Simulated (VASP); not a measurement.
## Single-point calculation, with input and output: InP (part 2 of 3)

Continued. System: InP (defect cell, 36 atoms in the cell). Method: Kohn-Sham DFT of a periodic cell, PBE, VASP PAW PBE potentials, recommended, no spin polarisation (VASP 6.6.1); cutoff 400 eV, 2×2×3 k-mesh, Gaussian smearing of 0.05 eV. The structure derives from an entry of the Crystallography Open Database. It belongs to a series of runs on one base structure; here: grid = ENCUT=400 dk=0.45 cell=3x3x2 ISMEAR=0 SIGMA=0.05 LREAL=Auto EDIFF=0.0001. The settings are looser than a standard set-up, so the numbers are not reference values.

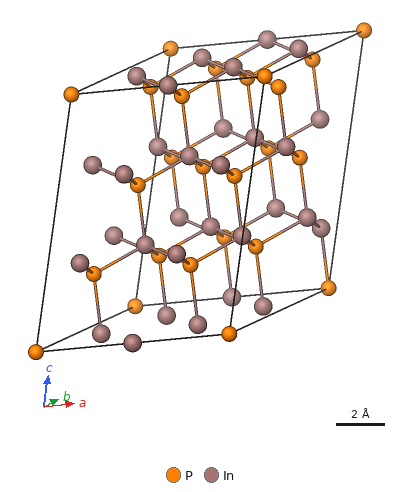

*The structure (ball-and-stick view of the reduced cell, seen slightly off an axis).*

### Parts of OUTCAR, continued
```
    166       6.9678      0.00000
    167       7.2204      0.00000
    168       7.3061      0.00000
    169       7.4119      0.00000
    170       7.4410      0.00000
    171       7.6004      0.00000
    172       7.7057      0.00000
    173       7.8648      0.00000
    174       7.9394      0.00000

 k-point     3 :       0.0000    0.5000    0.0000
  band No.  band energies     occupation
      1      -9.4404      2.00000
      2      -9.3981      2.00000
      3      -9.2325      2.00000
      4      -9.2211      2.00000
      5      -9.2089      2.00000
      6      -9.2054      2.00000
      7      -9.1890      2.00000
      8      -9.1759      2.00000
      9      -9.1607      2.00000
     10      -9.1582      2.00000
     11      -9.1519      2.00000
     12      -9.1432      2.00000
     13      -9.1269      2.00000
     14      -9.1195      2.00000
     15      -9.1077      2.00000
     16      -9.1005      2.00000
     17      -9.0927      2.00000
     18      -9.0881      2.00000
     19      -9.0727      2.00000
     20      -9.0637      2.00000
     21      -9.0535      2.00000
     22      -9.0523      2.00000
     23      -9.0491      2.00000
     24      -9.0447      2.00000
     25      -9.0283      2.00000
     26      -9.0145      2.00000
     27      -9.0067      2.00000
     28      -8.9975      2.00000
     29      -8.9949      2.00000
     30      -8.9907      2.00000
     31      -8.9815      2.00000
     32      -8.9724      2.00000
     33      -8.9715      2.00000
     34      -8.9686      2.00000
     35      -8.9656      2.00000
     36      -8.9627      2.00000
     37      -8.9586      2.00000
     38      -8.9499      2.00000
     39      -8.9461      2.00000
     40      -8.9447      2.00000
     41      -8.9430      2.00000
     42      -8.9409      2.00000
     43      -8.9353      2.00000
     44      -8.9326      2.00000
     45      -8.9297      2.00000
     46      -8.9251      2.00000
     47      -8.9232      2.00000
     48      -8.9217      2.00000
     49      -8.9198      2.00000
     50      -8.9190      2.00000
     51      -8.9160      2.00000
     52      -8.9137      2.00000
     53      -8.9069      2.00000
     54      -8.9032      2.00000
     55      -8.9011      2.00000
     56      -8.8888      2.00000
     57      -8.8810      2.00000
     58      -8.8789      2.00000
     59      -8.8720      2.00000
     60      -8.8629      2.00000
     61      -8.8551      2.00000
     62      -8.8528      2.00000
     63      -8.8498      2.00000
     64      -8.8430      2.00000
     65      -8.8416      2.00000
     66      -8.8310      2.00000
     67      -8.8286      2.00000
     68      -8.8276      2.00000
     69      -8.8185      2.00000
     70      -8.8067      2.00000
     71      -8.7998      2.00000
     72      -8.7902      2.00000
     73      -8.7818      2.00000
     74      -8.7781      2.00000
     75      -8.7681      2.00000
     76      -8.7615      2.00000
     77      -8.7469      2.00000
     78      -8.7433      2.00000
     79      -8.7170      2.00000
     80      -8.7125      2.00000
     81      -8.7060      2.00000
     82      -8.7049      2.00000
     83      -8.6782      2.00000
     84      -8.6212      2.00000
     85      -8.5938      2.00000
     86      -8.4654      2.00000
     87      -8.3868      2.00000
     88      -8.3502      2.00000
     89      -8.1818      2.00000
     90      -8.1368      2.00000
     91      -6.4728      2.00000
     92      -6.0240      2.00000
     93      -5.5531      2.00000
     94      -5.2163      2.00000
     95      -4.9469      2.00000
     96      -4.8251      2.00000
     97      -4.7851      2.00000
     98      -4.6639      2.00000
     99      -4.5778      2.00000
    100      -4.5672      2.00000
    101      -4.4532      2.00000
    102      -4.4347      2.00000
    103      -4.3174      2.00000
    104      -4.2429      2.00000
    105      -4.1004      2.00000
    106      -3.9453      2.00000
    107      -3.8834      2.00000
    108      -3.4889      2.00000
    109      -1.1265      2.00000
    110      -0.5942      2.00000
    111      -0.5362      2.00000
    112      -0.4612      2.00000
    113      -0.3904      2.00000
    114      -0.3077      2.00000
    115      -0.2852      2.00000
    116      -0.2235      2.00000
    117      -0.1167      2.00000
    118      -0.0546      2.00000
    119       0.0203      2.00000
    120       0.1776      2.00000
    121       0.3635      2.00000
    122       0.4715      2.00000
    123       1.1250      2.00000
    124       1.3623      2.00000
    125       1.7561      2.00000
    126       1.8799      2.00000
    127       2.3266      2.00000
    128       2.3624      2.00000
    129       2.3856      2.00000
    130       2.4280      2.00000
    131       2.5055      2.00000
    132       2.5115      2.00000
    133       2.6182      2.00000
    134       2.6812      2.00000
    135       2.7267      2.00000
    136       2.8371      2.00000
    137       2.9135      2.00000
    138       2.9906      2.00000
    139       2.9995      2.00000
    140       3.0222      2.00000
    141       3.0338      2.00000
    142       3.1320      2.00000
    143       3.2290      2.00000
    144       3.2729      2.00000
    145       3.4499      2.00000
    146       3.4931      2.00000
    147       3.5330      2.00000
    148       3.6033      2.00000
    149       3.7481      2.00000
    150       3.8025      2.00000
    151       3.8222      2.00000
    152       3.8564      2.00000
    153       3.9084      2.00000
    154       4.1142      2.00000
    155       4.1856      2.00000
    156       4.2005      2.00000
    157       4.5079      2.00000
    158       4.6257      2.00000
    159       4.8925      2.00000
    160       4.8989      2.00000
    161       5.0253      2.00000
    162       5.6097      1.99993
    163       5.8758      0.00038
    164       6.6215      0.00000
    165       6.7847      0.00000
    166       6.9491      0.00000
    167       7.0561      0.00000
    168       7.3078      0.00000
    169       7.4055      0.00000
    170       7.5003      0.00000
    171       7.6011      0.00000
    172       7.6532      0.00000
    173       7.8692      0.00000
    174       8.0367      0.00000

 k-point     4 :       0.5000    0.5000    0.0000
  band No.  band energies     occupation
      1      -9.4404      2.00000
      2      -9.3981      2.00000
      3      -9.2322      2.00000
      4      -9.2197      2.00000
      5      -9.2103      2.00000
      6      -9.2068      2.00000
      7      -9.1902      2.00000
      8      -9.1775      2.00000
      9      -9.1632      2.00000
     10      -9.1599      2.00000
     11      -9.1474      2.00000
     12      -9.1406      2.00000
     13      -9.1314      2.00000
     14      -9.1159      2.00000
     15      -9.1057      2.00000
     16      -9.0982      2.00000
     17      -9.0928      2.00000
     18      -9.0846      2.00000
     19      -9.0736      2.00000
     20      -9.0663      2.00000
     21      -9.0534      2.00000
     22      -9.0522      2.00000
     23      -9.0503      2.00000
     24      -9.0447      2.00000
     25      -9.0277      2.00000
     26      -9.0147      2.00000
     27      -9.0071      2.00000
     28      -8.9964      2.00000
     29      -8.9957      2.00000
     30      -8.9906      2.00000
     31      -8.9820      2.00000
     32      -8.9729      2.00000
     33      -8.9712      2.00000
     34      -8.9687      2.00000
     35      -8.9645      2.00000
     36      -8.9620      2.00000
     37      -8.9585      2.00000
     38      -8.9513      2.00000
     39      -8.9477      2.00000
     40      -8.9436      2.00000
     41      -8.9402      2.00000
     42      -8.9385      2.00000
     43      -8.9372      2.00000
     44      -8.9365      2.00000
     45      -8.9304      2.00000
     46      -8.9252      2.00000
     47      -8.9244      2.00000
     48      -8.9208      2.00000
     49      -8.9191      2.00000
     50      -8.9178      2.00000
     51      -8.9158      2.00000
     52      -8.9132      2.00000
     53      -8.9071      2.00000
     54      -8.9049      2.00000
     55      -8.9013      2.00000
     56      -8.8882      2.00000
     57      -8.8807      2.00000
     58      -8.8787      2.00000
     59      -8.8719      2.00000
     60      -8.8633      2.00000
     61      -8.8556      2.00000
     62      -8.8533      2.00000
     63      -8.8496      2.00000
     64      -8.8427      2.00000
     65      -8.8414      2.00000
     66      -8.8314      2.00000
     67      -8.8285      2.00000
     68      -8.8261      2.00000
     69      -8.8176      2.00000
     70      -8.8078      2.00000
     71      -8.7998      2.00000
     72      -8.7907      2.00000
     73      -8.7821      2.00000
     74      -8.7778      2.00000
     75      -8.7681      2.00000
     76      -8.7617      2.00000
     77      -8.7473      2.00000
     78      -8.7431      2.00000
     79      -8.7173      2.00000
     80      -8.7126      2.00000
     81      -8.7061      2.00000
     82      -8.7047      2.00000
     83      -8.6781      2.00000
     84      -8.6213      2.00000
     85      -8.5936      2.00000
     86      -8.4654      2.00000
     87      -8.3867      2.00000
     88      -8.3504      2.00000
     89      -8.1818      2.00000
     90      -8.1366      2.00000
     91      -6.4493      2.00000
     92      -5.9257      2.00000
     93      -5.6450      2.00000
     94      -5.4599      2.00000
     95      -5.0224      2.00000
     96      -4.8649      2.00000
     97      -4.7251      2.00000
     98      -4.6595      2.00000
     99      -4.4865      2.00000
    100      -4.4594      2.00000
    101      -4.3703      2.00000
    102      -4.3050      2.00000
    103      -4.2520      2.00000
    104      -4.1842      2.00000
    105      -4.0771      2.00000
    106      -4.0576      2.00000
    107      -3.9997      2.00000
    108      -3.4774      2.00000
    109      -1.1605      2.00000
    110      -0.5901      2.00000
    111      -0.5014      2.00000
    112      -0.3907      2.00000
    113      -0.3392      2.00000
    114      -0.3212      2.00000
    115      -0.2711      2.00000
    116      -0.2562      2.00000
    117      -0.2406      2.00000
    118      -0.1531      2.00000
    119      -0.0727      2.00000
    120      -0.0337      2.00000
    121       0.2107      2.00000
    122       0.3081      2.00000
    123       1.5239      2.00000
    124       1.7027      2.00000
    125       1.8549      2.00000
    126       1.9616      2.00000
    127       2.0745      2.00000
    128       2.3195      2.00000
    129       2.3919      2.00000
    130       2.4446      2.00000
    131       2.5193      2.00000
    132       2.6802      2.00000
    133       2.7544      2.00000
    134       2.8148      2.00000
    135       2.8615      2.00000
    136       2.8966      2.00000
    137       2.9830      2.00000
    138       3.0013      2.00000
    139       3.0325      2.00000
    140       3.0693      2.00000
    141       3.1032      2.00000
    142       3.1382      2.00000
    143       3.1660      2.00000
    144       3.2412      2.00000
    145       3.2731      2.00000
    146       3.3871      2.00000
    147       3.4314      2.00000
    148       3.5177      2.00000
    149       3.7304      2.00000
    150       3.7691      2.00000
    151       3.7989      2.00000
    152       4.0252      2.00000
    153       4.1517      2.00000
    154       4.2023      2.00000
    155       4.2198      2.00000
    156       4.2890      2.00000
    157       4.3153      2.00000
    158       4.3770      2.00000
    159       4.5074      2.00000
    160       4.7291      2.00000
    161       5.0259      2.00000
    162       5.7250      1.52215
    163       5.8066      0.10985
    164       6.4650      0.00000
    165       6.8395      0.00000
    166       7.1011      0.00000
    167       7.1865      0.00000
    168       7.4124      0.00000
    169       7.4519      0.00000
    170       7.5294      0.00000
    171       7.6287      0.00000
    172       7.7408      0.00000
    173       7.8580      0.00000
    174       7.9157      0.00000

 k-point     5 :       0.0000    0.0000    0.3333
  band No.  band energies     occupation
      1      -9.4462      2.00000
      2      -9.3937      2.00000
      3      -9.2242      2.00000
      4      -9.2131      2.00000
      5      -9.2071      2.00000
      6      -9.1996      2.00000
      7      -9.1857      2.00000
      8      -9.1744      2.00000
      9      -9.1585      2.00000
     10      -9.1522      2.00000
     11      -9.1455      2.00000
     12      -9.1370      2.00000
     13      -9.1241      2.00000
     14      -9.1149      2.00000
     15      -9.1063      2.00000
     16      -9.1007      2.00000
     17      -9.0953      2.00000
     18      -9.0907      2.00000
     19      -9.0841      2.00000
     20      -9.0632      2.00000
     21      -9.0561      2.00000
     22      -9.0540      2.00000
     23      -9.0438      2.00000
     24      -9.0419      2.00000
     25      -9.0295      2.00000
     26      -9.0190      2.00000
     27      -9.0120      2.00000
     28      -9.0000      2.00000
     29      -8.9937      2.00000
     30      -8.9833      2.00000
     31      -8.9792      2.00000
     32      -8.9717      2.00000
     33      -8.9688      2.00000
     34      -8.9663      2.00000
     35      -8.9644      2.00000
     36      -8.9615      2.00000
     37      -8.9575      2.00000
     38      -8.9494      2.00000
     39      -8.9462      2.00000
     40      -8.9445      2.00000
     41      -8.9422      2.00000
     42      -8.9414      2.00000
     43      -8.9375      2.00000
     44      -8.9335      2.00000
     45      -8.9319      2.00000
     46      -8.9300      2.00000
     47      -8.9267      2.00000
     48      -8.9249      2.00000
     49      -8.9227      2.00000
     50      -8.9197      2.00000
     51      -8.9163      2.00000
     52      -8.9123      2.00000
     53      -8.9072      2.00000
     54      -8.9056      2.00000
     55      -8.9037      2.00000
     56      -8.8874      2.00000
     57      -8.8842      2.00000
     58      -8.8753      2.00000
     59      -8.8721      2.00000
     60      -8.8655      2.00000
     61      -8.8593      2.00000
     62      -8.8494      2.00000
     63      -8.8483      2.00000
     64      -8.8458      2.00000
     65      -8.8431      2.00000
     66      -8.8396      2.00000
     67      -8.8352      2.00000
     68      -8.8335      2.00000
     69      -8.8221      2.00000
     70      -8.8163      2.00000
     71      -8.8086      2.00000
     72      -8.7861      2.00000
     73      -8.7831      2.00000
     74      -8.7691      2.00000
     75      -8.7615      2.00000
     76      -8.7551      2.00000
     77      -8.7488      2.00000
     78      -8.7429      2.00000
     79      -8.7213      2.00000
     80      -8.7103      2.00000
     81      -8.7077      2.00000
     82      -8.7021      2.00000
     83      -8.6881      2.00000
     84      -8.6240      2.00000
     85      -8.5960      2.00000
     86      -8.4579      2.00000
     87      -8.3898      2.00000
     88      -8.3440      2.00000
     89      -8.1880      2.00000
     90      -8.1333      2.00000
     91      -6.3926      2.00000
     92      -5.7838      2.00000
     93      -5.3763      2.00000
     94      -5.2859      2.00000
     95      -5.2138      2.00000
     96      -5.1440      2.00000
     97      -4.9235      2.00000
     98      -4.8362      2.00000
     99      -4.7613      2.00000
    100      -4.6057      2.00000
    101      -4.3406      2.00000
    102      -4.2594      2.00000
    103      -4.1927      2.00000
    104      -4.1046      2.00000
    105      -4.0788      2.00000
    106      -4.0684      2.00000
    107      -4.0306      2.00000
    108      -3.3583      2.00000
    109      -1.2580      2.00000
    110      -0.3724      2.00000
    111      -0.3310      2.00000
    112      -0.3151      2.00000
    113      -0.2940      2.00000
    114      -0.2514      2.00000
    115      -0.1820      2.00000
    116      -0.0843      2.00000
    117       0.0803      2.00000
    118       0.2247      2.00000
    119       0.4170      2.00000
    120       0.5819      2.00000
    121       0.7722      2.00000
    122       0.9351      2.00000
    123       1.0207      2.00000
    124       1.2508      2.00000
    125       1.4046      2.00000
    126       1.5149      2.00000
    127       1.7014      2.00000
    128       1.7895      2.00000
    129       1.8327      2.00000
    130       1.8967      2.00000
    131       1.9734      2.00000
    132       2.1496      2.00000
    133       2.2432      2.00000
    134       2.5488      2.00000
    135       2.7915      2.00000
    136       2.8933      2.00000
    137       2.9879      2.00000
    138       3.0836      2.00000
    139       3.1353      2.00000
    140       3.1889      2.00000
    141       3.2282      2.00000
    142       3.2975      2.00000
    143       3.3422      2.00000
    144       3.4650      2.00000
    145       3.4719      2.00000
    146       3.5164      2.00000
    147       3.5449      2.00000
    148       3.6168      2.00000
    149       3.6389      2.00000
    150       3.7284      2.00000
    151       3.7527      2.00000
    152       3.8693      2.00000
    153       3.9461      2.00000
    154       4.1204      2.00000
    155       4.1521      2.00000
    156       4.2681      2.00000
    157       4.3961      2.00000
    158       4.4141      2.00000
    159       4.6570      2.00000
    160       4.8049      2.00000
    161       5.0798      2.00000
    162       5.6423      1.99771
    163       5.7542      0.90703
    164       6.4635      0.00000
    165       6.9073      0.00000
    166       6.9846      0.00000
    167       7.1127      0.00000
    168       7.2958      0.00000
    169       7.3358      0.00000
    170       7.5622      0.00000
    171       7.6742      0.00000
    172       7.8193      0.00000
    173       7.8439      0.00000
    174       7.9292      0.00000
```

Command: `mpirun -np 4 vasp_std > vasp.out`.
